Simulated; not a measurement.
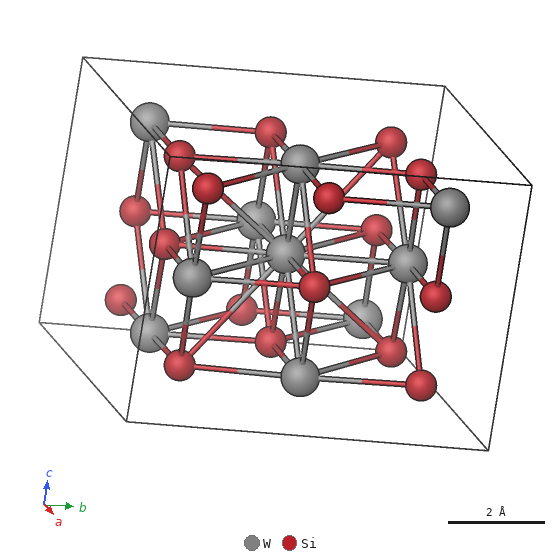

The structure above is drawn in ball-and-stick style and viewed slightly off an axis. The lines enclose the supercell; boundary atoms appear with their images. The host is Si₂W, in a cell of 27 sites, and the cell is neutral.

Question: Describe the defect.

Answer: Tungsten on a silicon site (an antisite). It is bonded to nine Si and five W (about 2.6 to 3.2 Å to Si, 2.7 Å to W). Some metal-metal contacts may not be counted.

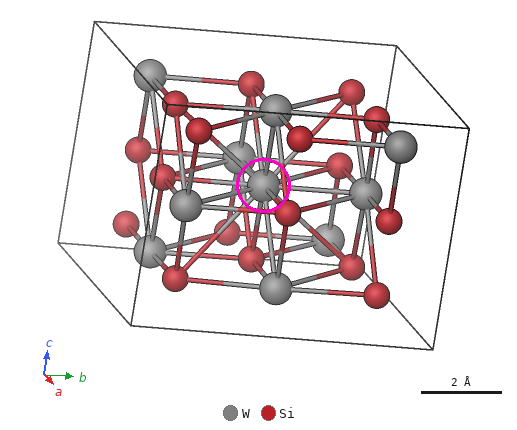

The same cell with a ring at the defect's site.

The atoms were relaxed in the host's cell with the program, DFT PBE, scalar-relativistic, plane waves, PAW.

The PBE relaxation behind this (27 atoms in its input) took 33 s of wall time on 4 threads of Intel Xeon 6975P-C (Granite Rapids), with a peak memory of 1.5 GiB. The machine was shared, and the program was a development build.
